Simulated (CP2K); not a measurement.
## A series of single points on CdO

System: CdO (Fm-3m, 2 atoms in the cell).
Method: Kohn-Sham DFT of a periodic cell, PBEsol, GTH-PBE with UZH-TZVP basis, no spin polarisation (CP2K 2026.2).

The 6 runs differ only in the geometry, by an even scaling of the cell at fixed fractional positions. The structure derives from an entry of the Crystallography Open Database.

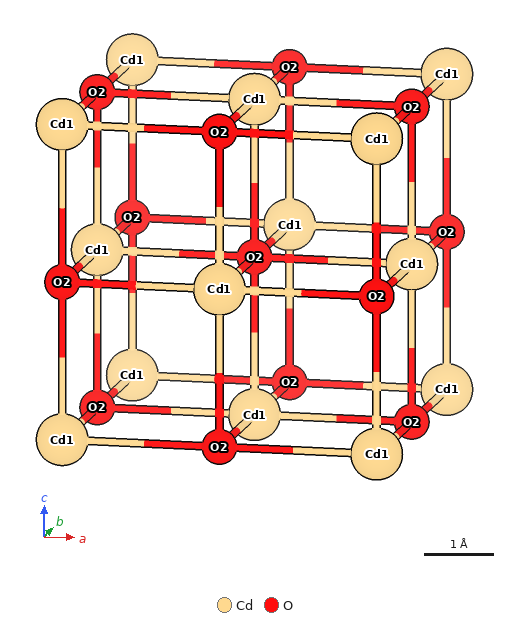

Figure 1. The structure of run 4 (ball-and-stick view of the cell 4 times as large as that of the calculation, set on its symmetry axes, seen slightly off an axis; atoms are numbered from 1 in the order of the input).

**Input of run 4**
```
&GLOBAL
  PROJECT cdo_eos
  RUN_TYPE ENERGY_FORCE
  PRINT_LEVEL LOW
&END GLOBAL
&FORCE_EVAL
  METHOD QS
  STRESS_TENSOR ANALYTICAL
  &DFT
    BASIS_SET_FILE_NAME BASIS_MOLOPT_UZH
    POTENTIAL_FILE_NAME POTENTIAL_UZH
    WFN_RESTART_FILE_NAME previous-RESTART.kp
    &MGRID
      CUTOFF 600
      REL_CUTOFF 60
      NGRIDS 5
    &END MGRID
    &QS
      METHOD GPW
      EPS_DEFAULT 1.0E-10
    &END QS
    &KPOINTS
      SCHEME MONKHORST-PACK 10 10 10
      GAMMA_CENTERED T
      SYMMETRY T
      SYMMETRY_BACKEND SPGLIB
    &END KPOINTS
    &SCF
      SCF_GUESS RESTART
      EPS_SCF 1.0E-6
      MAX_SCF 100
      ADDED_MOS 10
      CHOLESKY OFF
      EPS_EIGVAL 1.0E-7
      &DIAGONALIZATION ON
        ALGORITHM STANDARD
      &END DIAGONALIZATION
      &MIXING ON
        METHOD BROYDEN_MIXING
        ALPHA 0.4
        BETA 1.5
        NBUFFER 8
      &END MIXING
      &SMEAR ON
        METHOD FERMI_DIRAC
        ELECTRONIC_TEMPERATURE [K] 580.226
      &END SMEAR
    &END SCF
    &XC
      &XC_FUNCTIONAL
        &GGA_X_PBE_SOL
        &END GGA_X_PBE_SOL
        &GGA_C_PBE_SOL
        &END GGA_C_PBE_SOL
      &END XC_FUNCTIONAL
    &END XC
    &PRINT
      &KPOINTS ON
      &END KPOINTS
      &MULLIKEN ON
      &END MULLIKEN
      &MO ON
        ENERGIES T
        OCCUPATION_NUMBERS T
        &EACH
          QS_SCF 0
        &END EACH
        ADD_LAST NUMERIC
      &END MO
    &END PRINT
  &END DFT
  &SUBSYS
    &CELL
      A 3.3447000072 0.0000000000 0.0000000000
      B 1.6723500036 2.8965951742 0.0000000000
      C 1.6723500036 0.9655317247 2.7309361201
      PERIODIC XYZ
    &END CELL
    &COORD
      SCALED
      Cd  0.0000000000 0.0000000000 0.0000000000
      O   0.5000000000 0.5000000000 0.5000000000
    &END COORD
    &KIND Cd
      BASIS_SET TZVP-MOLOPT-PBE-GTH-q12
      POTENTIAL GTH-PBE-q12
    &END KIND
    &KIND O
      BASIS_SET TZVP-MOLOPT-PBE-GTH-q6
      POTENTIAL GTH-PBE-q6
    &END KIND
    &PRINT
      &ATOMIC_COORDINATES ON
      &END ATOMIC_COORDINATES
      &CELL ON
      &END CELL
    &END PRINT
  &END SUBSYS
  &PRINT
    &FORCES ON
    &END FORCES
    &STRESS_TENSOR ON
    &END STRESS_TENSOR
  &END PRINT
&END FORCE_EVAL
```

Command:
```bash
OMP_NUM_THREADS=1 cp2k.psmp -i cdo_eos.inp -o cdo_eos.out
```

Lattice vectors (Å) and fractional positions of run 4:
```
   3.344700    0.000000    0.000000
   1.672350    2.896595    0.000000
   1.672350    0.965532    2.730936
Cd  0.000000  0.000000  0.000000
O   0.500000  0.500000  0.500000
```

Run 3 differs from it as follows:
```diff
-      A 3.3447000072 0.0000000000 0.0000000000
-      B 1.6723500036 2.8965951742 0.0000000000
-      C 1.6723500036 0.9655317247 2.7309361201
+      A 3.3003941280 0.0000000000 0.0000000000
+      B 1.6501970640 2.8582251573 0.0000000000
+      C 1.6501970640 0.9527417191 2.6947605212
```

**Results, with one run withheld**

```tsv
run	volume per atom (Å³)	free energy per atom, from the lowest run given (meV)	pressure (GPa)
1	12.191	32.46	12.45
2	12.451	16.02	8.40
3	12.710	?	?
4	13.229	0.00	−1.25
5	13.488	4.12	−3.79
6	13.748	12.12	−6.06
```

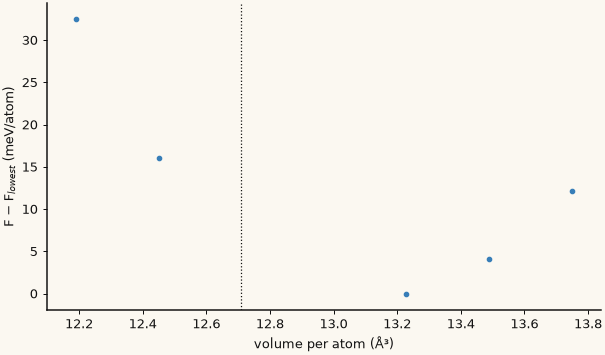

Figure 2. Free energy per atom of the runs given; the dotted line marks run 3.

Estimate the energy of run 3 from the others.

A cubic polynomial in V^(−2/3) (the Birch–Murnaghan form), fitted to the 5 runs given, misses them by at most 0.04 meV per atom. With x = V^(−2/3) − 0.18089 Å⁻², it reads F = 0.088938 + 886.8 x + 4.0677e+05 x² + 529.98 x³ (meV per atom). At run 3 it gives 5.52 meV per atom, and the run itself gives 5.38. The slope of the fit gives a pressure −dF/dV of 4.79 GPa there, and the run prints 4.81 GPa. The fit has its minimum at 13.116 Å³ per atom, where V d²F/dV² gives 143 GPa: the bulk modulus at this level, since symmetry fixes the shape and the positions.

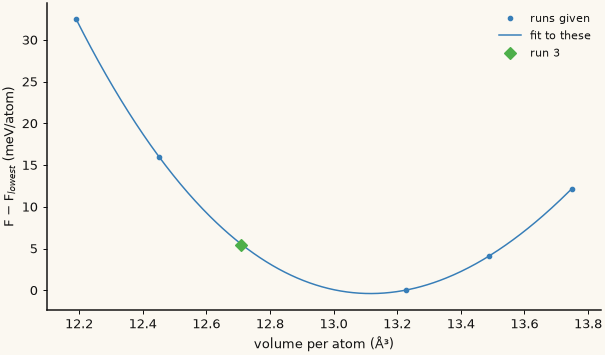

Figure 3. The fit and the withheld run.

**Some lines of the output (run 3)**
```
[...]
 CELL| Volume [angstrom^3]:                                            25.420402
 CELL_REF| Volume [angstrom^3]:                                        25.420402
                        Smear method:                                FERMI_DIRAC
  Step     Update method      Time    Convergence         Total energy    Change
  Fermi energy:                                                 0.24824590698289
  Total energy:                                               -61.97478287806614
  Total energy (extrapolated to T->0):                        -61.97477301169267
 MO| E(Fermi):            0.248246 a.u.          6.755115 eV
 MO| Band gap:            0.234713 a.u.          6.386862 eV
 MO| Band gap:            0.236523 a.u.          6.436128 eV
 MO| Band gap:            0.236368 a.u.          6.431887 eV
 MO| Band gap:            0.243003 a.u.          6.612449 eV
 MO| Band gap:            0.240091 a.u.          6.533206 eV
```

Run times: 6 timed runs behind this (PBEsol single point; inputs of 2 atoms) needed 54 to 99 s of wall time each (median 64 s), on one thread of Arm Neoverse V2. The hosts were shared with other jobs, which can slow a run.
